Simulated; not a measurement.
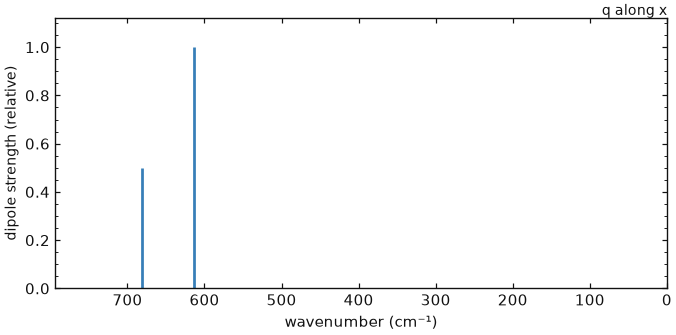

The plot gives the computed polar optical modes, transverse and longitudinal, approaching the zone centre along x for Li₂S, space group Fm-3m (No. 225). The spectrum is scaled to its strongest line.

Structure:
```yaml
crystal:
  lattice:
    - [0.00000, 2.47178, 2.47178]
    - [2.47178, 0.00000, 2.47178]
    - [2.47178, 2.47178, 0.00000]
  atoms:
    - { symbol: Li, position: [0.25000, 0.25000, 0.25000] }
    - { symbol: Li, position: [0.75000, 0.75000, 0.75000] }
    - { symbol: S, position: [0.00000, 0.00000, 0.00000] }
```

Computed with an electronic-structure code: optical phonons of an insulator on the approach to the zone centre along x, y and z with the field of polar modes, imaginary frequencies are negative; plane waves with PAW datasets. Level: PBE, no spin polarisation.

- wave cutoff: 420 eV
- k mesh: 8×8×8
- occupations: fixed
- pressure: 40 GPa

Question: Which of the stronger lines are transverse and which longitudinal?

Answer: The transverse (TO, twofold) lines lie at 613.6 and the longitudinal (LO) ones at 681.7 cm⁻¹, the same along x, y and z by the cubic symmetry.

Timing: the PBE phonon run behind this took 39 s of wall time on one thread (processor not recorded). The command was `dft run input.yaml --threads 1 --pin off --max-ram 1228MiB --backend cpu --events-out ev --progress --plain --runs-dir out`. The program was a development build.
